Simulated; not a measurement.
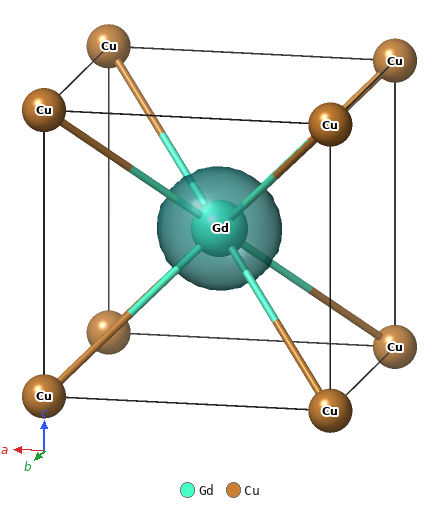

*GdCu. Isosurfaces of the magnetisation density (up minus down) at +1 (teal) and −1 e/Å³ (pink), seen at an oblique angle. Sticks mark near contacts.*

Space group Pm-3m; spin-polarised.

Method: Kohn-Sham DFT of a periodic cell, PBEsol with D3(BJ), built-in PAW.

```
Gd Cu
1.0
     3.37554    0.00000    0.00000
     0.00000    3.37554    0.00000
     0.00000    0.00000    3.37554
Gd Cu
1 1
Direct
  0.50000 0.50000 0.50000
  0.00000 0.00000 0.00000
```

### Describe the spin distribution.

The largest spin moments sit on Gd: +7.0 μB in one cell of 2 atoms: parallel main moments, as the calculation's own cell holds one site of this kind. The cell of the calculation (2 atoms) carries 7.1 μB of net spin moment. Only one sign reaches the isovalue.

The PBEsol+D3(BJ) cell relaxation behind this (2 atoms in its input) needed 18 s of wall time on 2 threads of Arm Neoverse V1, with a peak memory of 0.38 GiB. The host was shared, so the time is rough. The program was a development build.
